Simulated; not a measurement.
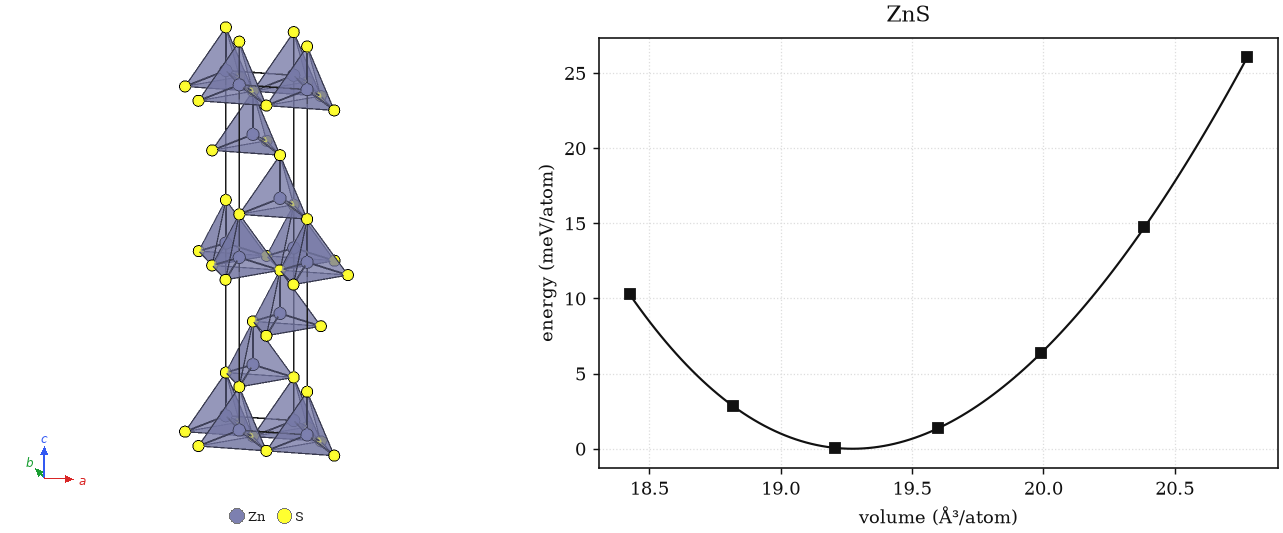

The picture above shows the energy against volume for ZnS, space group P6_3mc (No. 186). The conventional cell is drawn beside the plot.

The given structure:
```cif
data_structure
_symmetry_space_group_name_H-M 'P 1'
_symmetry_Int_Tables_number 1
_cell_length_a 3.8120
_cell_length_b 3.8120
_cell_length_c 18.6900
_cell_angle_alpha 90.000
_cell_angle_beta 90.000
_cell_angle_gamma 120.000
_cell_volume 235.20
loop_
_atom_site_label
_atom_site_type_symbol
_atom_site_fract_x
_atom_site_fract_y
_atom_site_fract_z
_atom_site_occupancy
Zn1 Zn 0.33333 0.66667 0.83333 1
Zn2 Zn 0.66667 0.33333 0.33333 1
Zn3 Zn 0.66667 0.33333 0.66667 1
Zn4 Zn 0.33333 0.66667 0.16667 1
Zn5 Zn 0.00000 0.00000 0.50000 1
Zn6 Zn 0.00000 0.00000 0.00000 1
S1 S 0.33333 0.66667 0.95833 1
S2 S 0.66667 0.33333 0.45833 1
S3 S 0.66667 0.33333 0.79167 1
S4 S 0.33333 0.66667 0.29167 1
S5 S 0.00000 0.00000 0.62500 1
S6 S 0.00000 0.00000 0.12500 1
```

Computed with an electronic-structure code: plane-wave DFT, no spin polarisation; energies at scaled volumes of the given cell, shape and fractions fixed, counted from the fit's minimum, third-order Birch-Murnaghan fit. Level: r2SCAN with D3(BJ).

k mesh 8×8×2; occupations Fermi–Dirac; smearing width 0.05 eV; potentials built-in PAW; wave cutoff 500 eV; density cutoff 2000 eV.

From this curve and the settings, what does the calculation give for the pressure at the same points?

The pressure falls from 4.04 GPa at volume 18.42 Å³/atom to −5.20 GPa at 20.78 Å³/atom, and changes sign near 19.27 Å³/atom.

```json
{"volume (Å³/atom)": "18.42", "pressure (GPa)": "4.04"}
{"volume (Å³/atom)": "18.82", "pressure (GPa)": "2.06"}
{"volume (Å³/atom)": "19.21", "pressure (GPa)": "0.27"}
{"volume (Å³/atom)": "19.60", "pressure (GPa)": "-1.32"}
{"volume (Å³/atom)": "19.99", "pressure (GPa)": "-2.76"}
{"volume (Å³/atom)": "20.38", "pressure (GPa)": "-4.04"}
{"volume (Å³/atom)": "20.78", "pressure (GPa)": "-5.20"}
```

Caveats: the atomic fractions, and in a volume scan the shape, are frozen while scaling, which makes layered, chain and framework solids too stiff.

Run time: a run of the r2SCAN+D3(BJ) equation of state behind this (12 atoms in its input) needed 3 min of wall time on 2 threads of Intel Xeon Platinum 8375C (Ice Lake). The host was shared with other jobs. The program was a development build.
